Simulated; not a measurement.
## What a change does: single-point calculation on SrTl

System: SrTl (Pm-3m, 2 atoms in the cell).
Method of run 1: DFT r2SCAN, scalar-relativistic, plane waves, PAW, no spin polarisation.

The structure derives from an entry of the Crystallography Open Database. Text and figures count atoms from 1; the logs count them from 0 in places.

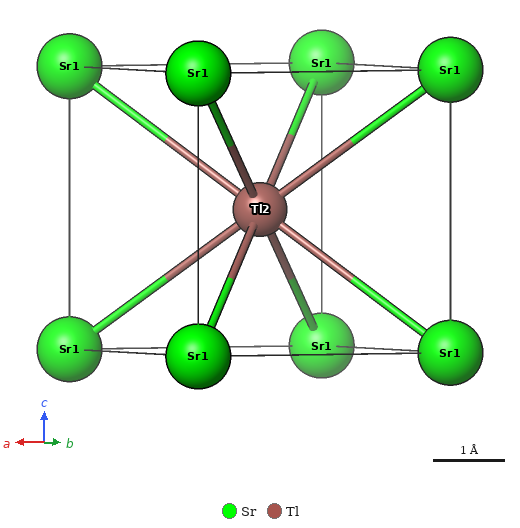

**Figure 1.** The input geometry (ball-and-stick view of the cell of the calculation, seen at an oblique angle; atoms are numbered from 1 in the order of the input). An atom can appear more than once, as a periodic image. Near neighbours in the periodic cell (some may lie outside the picture): Sr has 8 Tl at 3.49 Å; Tl has 8 Sr at 3.49 Å.

**Input, run 1**
```yaml
crystal:
  lattice:
    - [4.032, 0.0, 0.0]
    - [0.0, 4.032, 0.0]
    - [0.0, 0.0, 4.032]
  atoms:
    - { symbol: Sr, position: [0.0, 0.0, 0.0] }
    - { symbol: Tl, position: [0.5, 0.5, 0.5] }
basis:
  ecutwfc: 500
kpoints:
  mp_grid: { grid: [4, 4, 4] }
hamiltonian:
  xc: r2scan
scf:
  occupations: { method: gaussian, width: 0.1 }
output:
  forces: true
  stress: true
  eigenvalues: true
```

Launched with:
```bash
dft run input.yaml --threads 1 --pin off --max-ram 2560MiB --backend cpu --events-out ev --progress --plain --runs-dir out
```

Hardware: 1 thread of Arm Neoverse V2, 24 GiB of memory available, shared host.

**Output, shortened to warnings, some set-up lines, iterations and results (run 1)**
```
Basis set: ecut = 500 eV, 1743 PW (Γ), exchange–correlation on 120×120×120 points (64 copies of the dense FFT grid, shifted against one another)
Symmetry: 48 space group operations
k-points: 10 of 64
Initial density: superposition of atomic densities (neutral atoms: chi_scale 0, normalization atom), corrected by the library's trained network
[...]
SCF iter   1: F=—  HF=-15014.443478 eV  |F-HF|=—  |Δ(HF+E_count)|=         —  Δρ=7.26e-3  dr2=3.68e-2  dr2_τ=1.59e-2  ethr=1.77e-3  ⟨swp⟩=7.4  Hψ=1028  notcnv=0
SCF iter   2: F=—  HF=-15014.491881 eV  |F-HF|=—  |Δ(HF+E_count)|=   4.84e-2  Δρ=2.26e-3  dr2=3.30e-3  dr2_τ=8.77e-4  ethr=1.60e-4  ⟨swp⟩=2.1  Hψ=360  notcnv=0  defer=3
SCF iter   3: F=—  HF=-15014.492535 eV  |F-HF|=—  |Δ(HF+E_count)|=   6.55e-4  Δρ=8.80e-4  dr2=5.87e-4  dr2_τ=3.79e-5  ethr=1.43e-5  ⟨swp⟩=2.8  Hψ=264  notcnv=0  defer=3
SCF iter   4: F=—  HF=-15014.492871 eV  |F-HF|=—  |Δ(HF+E_count)|=   3.35e-4  Δρ=2.11e-4  dr2=2.93e-5  dr2_τ=1.37e-6  ethr=2.55e-6  ⟨swp⟩=2.4  Hψ=255  notcnv=0  defer=3
SCF iter   5: F=—  HF=-15014.492893 eV  |F-HF|=—  |Δ(HF+E_count)|=   2.28e-5  Δρ=3.45e-5  dr2=7.47e-7  dr2_τ=1.73e-7  ethr=1.27e-7  ⟨swp⟩=2.0  Hψ=241  notcnv=0  defer=3
SCF iter   6: F=-15014.492895 eV  HF=-15014.492895 eV  |F-HF|=3.25e-8  |Δ(HF+E_count)|=   1.26e-6  Δρ=5.60e-6  dr2=1.80e-8  dr2_τ=2.67e-9  ethr=4.35e-10  ⟨swp⟩=9.4  Hψ=982  …
SCF 1 converged in 6 iterations: F = -15014.492895 eV  dr2 = 1.80e-8
SCF converged after 6 iterations
Free energy (F): -15014.492895 eV
Harris-Foulkes:  -15014.492895 eV  (|F-HF|=3.25e-8)
Internal energy: -15014.470534 eV  (E = F + TS)
E sigma→0 (E₀):  -15014.481714 eV
Entropy (-TS):   -0.022361 eV (-11.180 meV/atom)
Fermi energy:    8.924039 eV
--- Per-component energies (eV) ---
  E_band       = -113.656376
  E_kinetic    = 580.931373
  E_local      = -1600.550140  (includes V_loc(G=0)·N_el)
  E_nonlocal   = 517.552537
  E_hartree    = 511.967177
  E_xc         = -381.103409
  E_vxc        = -333.664371  (∫ρ·V_xc dr)
  E_paw        = -12908.961009  (= ΣΔE_a)
  E_vpaw       = -323.640108  (= ΣTr[D̂ρ^β])
  E_aug_tail   = 0.000017  (compensation charges beyond the density's cutoff)
  E_vtau       = 21.777903  (kinetic-family band-sum trace: ∫τ·v_τ [+ j·A + Jᵃ·Aᵃ] dr)
  E_ewald      = -1735.200804
  E_core_change = 0.893724  (= ΣΔE_core)
  E_smearing   = -0.022361  (= −TS)
  E_closure    = -0.000000  (closes the sum)
  Σ components = -15014.492895   (vs F -15014.492895, Δ=0.00e0)
--- Forces (eV/Å), atoms counted from 1 ---
  atom   1  Sr    -0.00000000     0.00000000    -0.00000000
  atom   2  Tl     0.00000000     0.00000000     0.00000000
  max |Σ_I F_I| component: 5.73e-29 eV/Å
--- Stress (GPa, compression-positive) ---
        0.387931      -0.000000       0.000000
        0.000000       0.387931      -0.000000
        0.000000      -0.000000       0.387931
  P = ⅓ Tr σ = 0.3879 GPa (3.879 kbar)
```

Run 2 used a changed input.

**The two runs side by side**

| quantity | run 1 | run 2 |
| --- | --- | --- |
| outcome | converged | converged |
| free energy per atom (eV) | −7507.2464 | −7507.3706 |
| energy per atom, smearing taken to zero (eV) | −7507.2409 | −7507.3702 |
| gap on the mesh (eV) | 0.00 | 0.00 |
| pressure (GPa) | 0.39 | 0.84 |
| largest force (eV/Å) | 0.000 | 0.000 |
| SCF iterations | 6 | 7 |
| irreducible k-points | 10 | 56 |
| plane waves at Γ | 1743 | 1743 |
| wall time (shared host) | 2.7 s | 10 s |

Which change of the input explains these differences?

The change (lines with − go, lines with + come):
```diff
-  mp_grid: { grid: [4, 4, 4] }
+  mp_grid: { grid: [10, 10, 10] }
+  populations: true
```

The free energy of run 2 is 124.2 meV per atom lower, which measures how much it depends on this numerical setting. The pressure goes from 0.39 to 0.84 GPa. The SCF takes 7 iterations against 6. The irreducible k-points go from 10 to 56. On the same kind of shared host run 2 took about 3.9 times as long.

**Output, shortened to warnings, some set-up lines, iterations and results (run 2)**
```
Basis set: ecut = 500 eV, 1743 PW (Γ), exchange–correlation on 120×120×120 points (64 copies of the dense FFT grid, shifted against one another)
Symmetry: 48 space group operations
k-points: 56 of 1000
Initial density: superposition of atomic densities (neutral atoms: chi_scale 0, normalization atom), corrected by the library's trained network
[...]
SCF iter   1: F=—  HF=-15014.699245 eV  |F-HF|=—  |Δ(HF+E_count)|=         —  Δρ=7.05e-3  dr2=4.52e-2  dr2_τ=1.53e-2  ethr=1.77e-3  ⟨swp⟩=7.2  Hψ=5799  notcnv=0
SCF iter   2: F=—  HF=-15014.744040 eV  |F-HF|=—  |Δ(HF+E_count)|=   4.48e-2  Δρ=3.11e-3  dr2=1.29e-2  dr2_τ=6.48e-4  ethr=1.96e-4  ⟨swp⟩=2.4  Hψ=2060  notcnv=0  defer=20
SCF iter   3: F=—  HF=-15014.741793 eV  |F-HF|=—  |Δ(HF+E_count)|=   2.25e-3  Δρ=1.21e-3  dr2=2.95e-3  dr2_τ=7.04e-5  ethr=5.59e-5  ⟨swp⟩=2.5  Hψ=1305  notcnv=0  defer=20
SCF iter   4: F=—  HF=-15014.741228 eV  |F-HF|=—  |Δ(HF+E_count)|=   5.65e-4  Δρ=4.10e-4  dr2=9.68e-5  dr2_τ=7.51e-6  ethr=1.28e-5  ⟨swp⟩=2.2  Hψ=1464  notcnv=0  defer=20
SCF iter   5: F=—  HF=-15014.741234 eV  |F-HF|=—  |Δ(HF+E_count)|=   6.55e-6  Δρ=7.61e-5  dr2=3.21e-6  dr2_τ=6.35e-7  ethr=4.21e-7  ⟨swp⟩=2.2  Hψ=1401  notcnv=0  defer=20
SCF iter   6: F=—  HF=-15014.741240 eV  |F-HF|=—  |Δ(HF+E_count)|=   5.97e-6  Δρ=1.90e-5  dr2=3.20e-7  dr2_τ=1.80e-8  ethr=1.39e-8  ⟨swp⟩=2.0  Hψ=1513  notcnv=0  defer=20
SCF iter   7: F=-15014.741241 eV  HF=-15014.741241 eV  |F-HF|=2.80e-8  |Δ(HF+E_count)|=   3.98e-7  Δρ=4.26e-6  dr2=1.33e-8  dr2_τ=5.19e-10  ethr=4.35e-10  ⟨swp⟩=9.2  Hψ=4983  …
SCF 1 converged in 7 iterations: F = -15014.741241 eV  dr2 = 1.33e-8
SCF converged after 7 iterations
Free energy (F): -15014.741241 eV
Harris-Foulkes:  -15014.741241 eV  (|F-HF|=2.80e-8)
Internal energy: -15014.739717 eV  (E = F + TS)
E sigma→0 (E₀):  -15014.740479 eV
Entropy (-TS):   -0.001524 eV (-0.762 meV/atom)
Fermi energy:    9.084893 eV
--- Per-component energies (eV) ---
  E_band       = -114.016406
  E_kinetic    = 580.555910
  E_local      = -1600.658297  (includes V_loc(G=0)·N_el)
  E_nonlocal   = 517.880537
  E_hartree    = 511.840387
  E_xc         = -381.274594
  E_vxc        = -333.880562  (∫ρ·V_xc dr)
  E_paw        = -12908.776598  (= ΣΔE_a)
  E_vpaw       = -323.382568  (= ΣTr[D̂ρ^β])
  E_aug_tail   = 0.000017  (compensation charges beyond the density's cutoff)
  E_vtau       = 21.785914  (kinetic-family band-sum trace: ∫τ·v_τ [+ j·A + Jᵃ·Aᵃ] dr)
  E_ewald      = -1735.200804
  E_core_change = 0.893724  (= ΣΔE_core)
  E_smearing   = -0.001524  (= −TS)
  E_closure    = -0.000000  (closes the sum)
  Σ components = -15014.741241   (vs F -15014.741241, Δ=0.00e0)
--- Forces (eV/Å), atoms counted from 1 ---
  atom   1  Sr    -0.00000000    -0.00000000     0.00000000
  atom   2  Tl     0.00000000     0.00000000    -0.00000000
  max |Σ_I F_I| component: 3.21e-29 eV/Å
--- Stress (GPa, compression-positive) ---
        0.844109      -0.000000       0.000000
       -0.000000       0.844109      -0.000000
        0.000000       0.000000       0.844109
  P = ⅓ Tr σ = 0.8441 GPa (8.441 kbar)
--- Löwdin populations: 2 sites ---
  site symbol       q [e]
     0     Sr      8.3383
     1     Tl     14.4502
  spilling = 0.009196 (of n_electrons = 23.000000)
```

For both runs: Spin–orbit coupling is left out, which matters for Tl.
